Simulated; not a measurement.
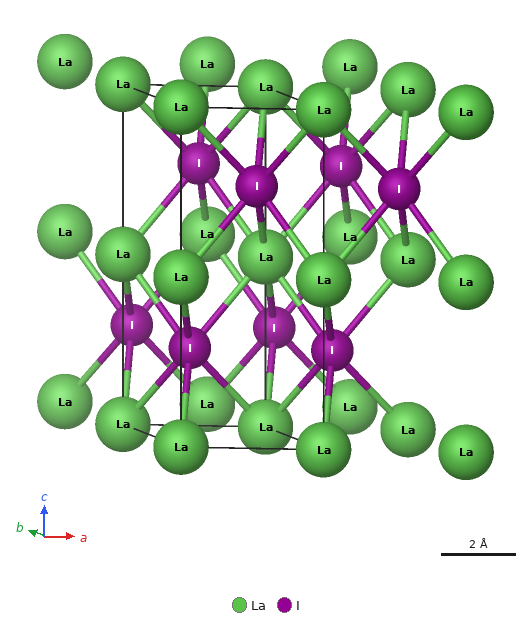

The structure (ball-and-stick view of the cell of the calculation, repeated 2 × 2 × 1, seen slightly off an axis). An atom can appear more than once, as a periodic image. Near neighbours in the periodic cell (some may lie outside the picture): La has 6 I at 3.27 Å; I has 6 La at 3.27 Å.

## Elastic-constant calculation, with input and output: LaI

System: LaI (P6₃/mmc, 4 atoms in the cell).
Method: DFT, PBEsol, all-electron LAPW.

The structure derives from an entry of the Crystallography Open Database.

Input:
```yaml
crystal:
  lattice:
    - [3.91668254177, 0.0, 0.0]
    - [-1.95834127088, 3.39194657973, 0.0]
    - [0.0, 0.0, 9.43303864832]
  atoms:
    - { symbol: La, position: [0.0, 0.0, 0.0], spin: 2.0 }
    - { symbol: La, position: [0.0, 0.0, 0.5] }
    - { symbol: I, position: [0.333333333333, 0.666666666667, 0.25] }
    - { symbol: I, position: [0.666666666667, 0.333333333333, 0.75] }
kpoints:
  mp_grid: { grid: [10, 10, 4] }
scf:
  occupations: { method: fermi_dirac, width: 0.1 }
  max_iter: 100
hamiltonian:
  xc: pbesol
  pseudopotentials: { kind: all_electron, lapw: { basis_error: 0.001 } }
elastic:
  mode: clamped_ion
  stencil: two_point
  amplitude: 0.005
```

Run as:
```bash
dft run input.yaml --threads 2 --pin off --max-ram 5120MiB --backend cpu --events-out ev --progress --plain --runs-dir out
```

What the program printed:
```
Error: inconsistent input (magnetization.spin_polarized): false but per-atom `spin:`, `per_species`, `initial_magnetization`, `magnetic_field`, or `spin_locking` is set
```

Outcome:

- outcome: refused by the program
- space group (tolerance 0.01 Å): P6₃/mmc (194)
- hardware: 2 threads of AMD EPYC (Zen 5), 16 GiB of memory available, shared host

This input holds a deliberate fault: a moment without spin polarisation (`magnetization` and `crystal.atoms[0].spin`). The program refused the input: “inconsistent input (magnetization.spin_polarized): false but per-atom `spin:`, `per_species`, `initial_magnetization`, `magnetic_field`, or `spin_locking` is set”

Cost: the run behind this (4 atoms in its input) lasted 0.02 s of wall time on 2 threads of AMD EPYC 9R45 (Zen 5). The machine was shared with other jobs. The program was a development build.
